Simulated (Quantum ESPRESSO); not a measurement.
System: Sb2Te3.

```cif
data_structure
_symmetry_space_group_name_H-M 'P 1'
_symmetry_Int_Tables_number 1
_cell_length_a 4.2640
_cell_length_b 4.2640
_cell_length_c 30.4580
_cell_angle_alpha 90.000
_cell_angle_beta 90.000
_cell_angle_gamma 120.000
_cell_volume 479.59
loop_
_atom_site_label
_atom_site_type_symbol
_atom_site_fract_x
_atom_site_fract_y
_atom_site_fract_z
_atom_site_occupancy
Te1 Te 0.00000 0.00000 0.00000 1
Te2 Te 0.66667 0.33333 0.33333 1
Te3 Te 0.33333 0.66667 0.66667 1
Te4 Te 0.00000 0.00000 0.21280 1
Te5 Te 0.66667 0.33333 0.54613 1
Te6 Te 0.33333 0.66667 0.87947 1
Te7 Te 0.66667 0.33333 0.12053 1
Te8 Te 0.33333 0.66667 0.45387 1
Te9 Te 0.00000 0.00000 0.78720 1
Sb1 Sb 0.33333 0.66667 0.26787 1
Sb2 Sb 0.00000 0.00000 0.60120 1
Sb3 Sb 0.66667 0.33333 0.93453 1
Sb4 Sb 0.33333 0.66667 0.06547 1
Sb5 Sb 0.00000 0.00000 0.39880 1
Sb6 Sb 0.66667 0.33333 0.73213 1
```

Space group R-3m; not relaxed (largest force 0.3 eV/Å); computed pressure about 2 GPa in this cell.

Method: Quantum ESPRESSO Kohn-Sham DFT of a periodic cell, PBE, SSSP 1.3 efficiency PBE in Quantum ESPRESSO 7.5.

Predict the valence pseudo-density between the atoms.

Answer. Sb–Te (2.98 Å): the density is about 0.32 e/Å³ at the midpoint.

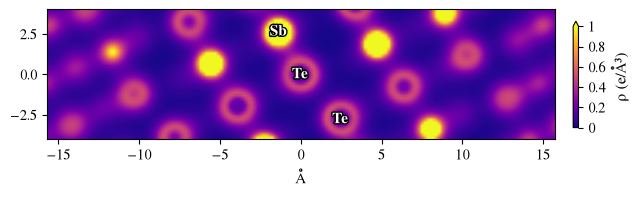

Computed valence pseudo-density on the (111) plane of the conventional cell. Atoms just off the plane (Te, 0.3 Å away and Sb, 0.3 Å away) can leave unmarked features too.

The density is the valence pseudo-density of a pseudopotential calculation; it isn't the true density close to the nuclei.

Cost: the PBE single point behind this (5 atoms in its input) took 8 min of wall time on 2 MPI ranks of Intel Xeon 6975P-C (Granite Rapids). The host was shared with other jobs.
